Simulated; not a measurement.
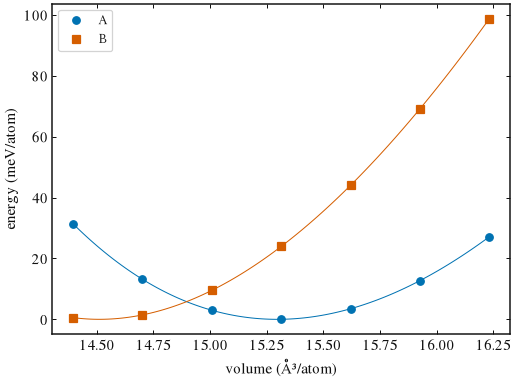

The figure shows the energy against volume, with one curve for each functional, for TiPd (space group P4/mmm). The labels are replaced by letters. In alphabetical order the cases are: LDA; r2SCAN.

Method: plane-wave DFT, no spin polarisation; energies at scaled volumes of the given cell, shape and fractions fixed, counted from the fit's minimum, third-order Birch-Murnaghan fit. All runs: no spin polarisation.

- k mesh: 9×9×7
- occupations: Fermi–Dirac
- smearing width: 0.05 eV
- potentials: built-in PAW

Q: Which letter stands for which functional?

A: A: r2SCAN; B: LDA.

Keep in mind: the atomic fractions, and in a volume scan the shape, are frozen while scaling, which makes layered, chain and framework solids too stiff.

Time and hardware: 16 timed runs behind this took 1.3 to 15 s of wall time each (median 1.7 s), on 1 to 2 threads of Intel Xeon 6975P-C (Granite Rapids) or Intel Xeon at 2.3 GHz. Shared hosts; development build.
